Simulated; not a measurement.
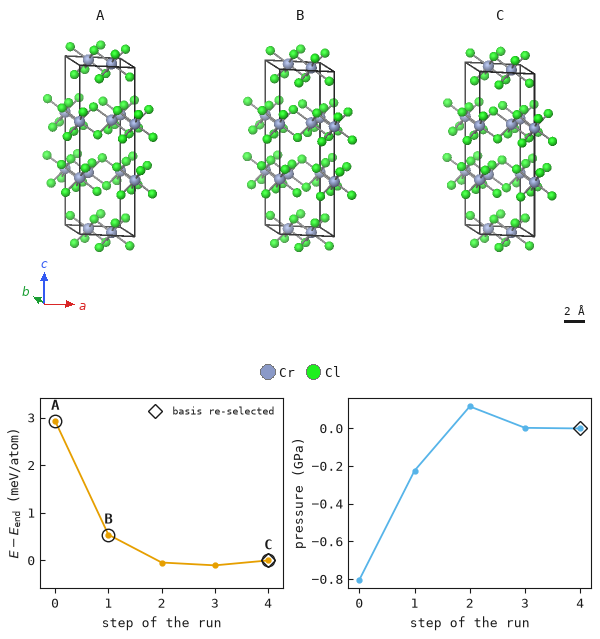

Frames of a relaxation of solid CrCl$_{3}$ (set up in R-3), marked on the history of the run. Style: ball-and-stick. Shown: the conventional cell (3 times the calculation's cell), slightly off an axis. Lengths and directions refer to the drawn axes.

All numbers below come from an electronic-structure code, DFT PBE+D3(BJ), scalar-relativistic, plane waves, PAW. (plane-wave cutoff 420 eV; k-point mesh 6 × 6 × 6; occupations gaussian; smearing width 0.02 eV; collinear spin; cell and atoms relaxed; force threshold 0.01 eV/Å; at most 80 steps)

Question: What happens along the run?

Answer: The largest moves relative to the cell, 0.047 Å, are those of Cl atoms. Cr stays in place. The volume changes by −5.0 %, with a = b 5.996 → 5.954 Å (−0.7 %), c 17.885 → 17.228 Å (−3.7 %). Near-neighbour distances that change, for instance: Cl–Cr 2.351 → 2.344 Å. The space group stays R-3 (No. 148). After 3 accepted moves (4 points after the start) the energy has fallen by 2.9 meV per atom. The largest force component goes from 0.021 to 0.0026 eV/Å. The pressure goes from −0.80 to 0.00 GPa. At 1 point the geometry stayed and the basis and grid were re-selected for the new cell (energy shift of 0.1 meV per atom at most each time). From step 0 to 1: Cl atoms move most (0.05 Å), volume −4.5 %, energy −2.4 meV per atom. From step 1 to 4: volume −0.5 %, energy −0.5 meV per atom.

```json
{"step": "0", "E − E(0), meV/atom": "0.00", "largest force component, eV/Å": "0.0208", "pressure, GPa": "-0.80", "volume, Å³/atom": "23.203", "note": ""}
{"step": "1", "E − E(0), meV/atom": "-2.39", "largest force component, eV/Å": "0.0745", "pressure, GPa": "-0.22", "volume, Å³/atom": "22.154", "note": ""}
{"step": "2", "E − E(0), meV/atom": "-2.98", "largest force component, eV/Å": "0.0097", "pressure, GPa": "0.12", "volume, Å³/atom": "22.038", "note": ""}
{"step": "3", "E − E(0), meV/atom": "-3.04", "largest force component, eV/Å": "0.0025", "pressure, GPa": "0.00", "volume, Å³/atom": "22.038", "note": ""}
{"step": "4", "E − E(0), meV/atom": "-2.93", "largest force component, eV/Å": "0.0026", "pressure, GPa": "0.00", "volume, Å³/atom": "22.038", "note": "same geometry, new basis"}
```

Time and hardware: the PBE+D3(BJ) cell relaxation behind this (8 atoms in its input) took 3.5 min (wall time) on one thread of Arm Neoverse V2, with a peak memory of 0.8 GiB. The command was `dft run input.yaml --threads 1 --pin off --max-ram 2560MiB --backend cpu --events-out ev --progress --plain --runs-dir out`. The host was shared with other jobs. The program was a development build.
